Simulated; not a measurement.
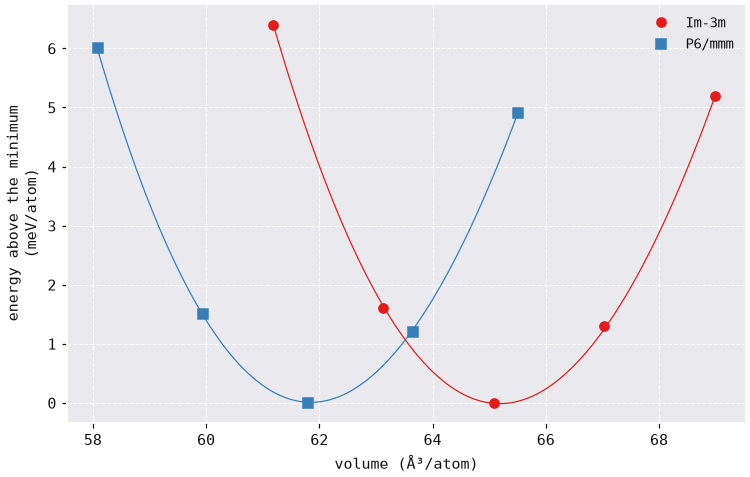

The plot gives the computed energy above the minimum against volume, with one curve for each structure, for Ba. Each energy curve has its own zero, so the curves don't rank the structures.

How it was computed, with an electronic-structure code: third-order Birch-Murnaghan fit to density functional energies at scaled volumes of the given relaxed cell, shape and atoms relaxed at each volume (as far as symmetry leaves them free); energies count from the fitted minimum; plane waves with PAW datasets, Γ-centred k mesh. Level: r2SCAN, no spin polarisation.

wave cutoff 500 eV; k mesh 12×12×12; occupations Gaussian; smearing width 0.1 eV.

### Order the curves by fitted equilibrium volume, smallest first.

P6/mmm 61.85, Im-3m 65.19 Å³/atom.

### Order the curves by fitted bulk modulus, smallest first.

P6/mmm 7.77, Im-3m 7.93 GPa.

Keep in mind: pressure derivative unusual (Im-3m).

Time and hardware: 10 of the runs behind this took 3.2 to 67 s of wall time each (median 36 s), on one thread of Intel Xeon 6975P-C (Granite Rapids), where recorded. Some hosts were shared, and the program was a development build.
